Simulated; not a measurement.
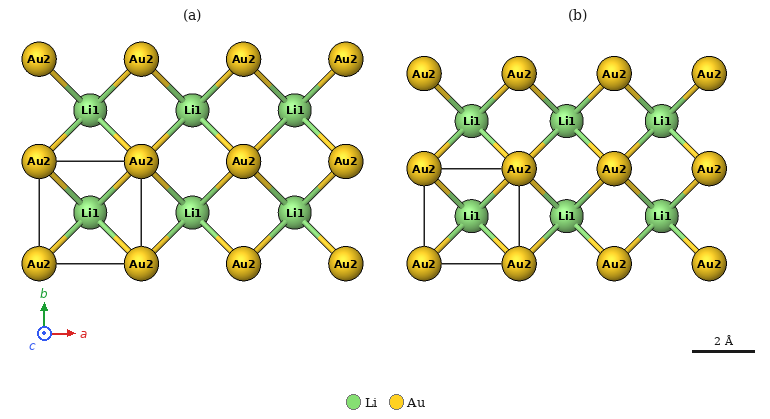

The structure of solid LiAu (a generated structure, set up in Pm-3m) before (left) and after (right) a relaxation, at one scale.

A ball-and-stick model of the cell of the calculation, repeated 3 × 2 × 1 with one cell outlined, seen along the c axis.

Case: Cs → Li on all its sites, cell and atoms relaxed.

The calculation used DFT r2SCAN, scalar-relativistic, plane waves, PAW.

Input file:
```yaml
crystal:
  lattice:
    - [3.3242493012, 0.0, 0.0]
    - [0.0, 3.3242493012, 0.0]
    - [0.0, 0.0, 3.3242493012]
  atoms:
    - { symbol: Li, position: [0.5, 0.5, 0.5] }
    - { symbol: Au, position: [0.0, 0.0, 0.0] }
basis:
  ecutwfc: 500
kpoints:
  mp_grid: { grid: [12, 12, 12] }
hamiltonian:
  xc: r2scan
scf:
  occupations: { method: gaussian, width: 0.1 }
output:
  forces: true
  stress: true
  eigenvalues: true
relax:
  adjacent_minimum: "off"
  f_tol: 0.01
  max_steps: 60
  cell: { stress_tol: 0.1 }
```

**What changed between the two?**

No atom moves by more than 0.005 Å relative to the cell. Cell: a = b = c 3.324 → 3.090 Å (−7.0 %). Volume −19.7 %. Among the contacts that change: Li1–Au2 2.879 → 2.676 Å. The space group stays Pm-3m (No. 221). Over 4 accepted moves (5 points after the start) the energy falls by 110 meV per atom. All forces vanish by symmetry, so only the cell relaxes. The pressure goes from −7.74 to −0.04 GPa. The SCF was repeated once at an unchanged geometry on a basis and grid sized afresh for the cell, which shifted the energy by 0.5 meV per atom at most. The run took about 40 core-seconds on a shared host.
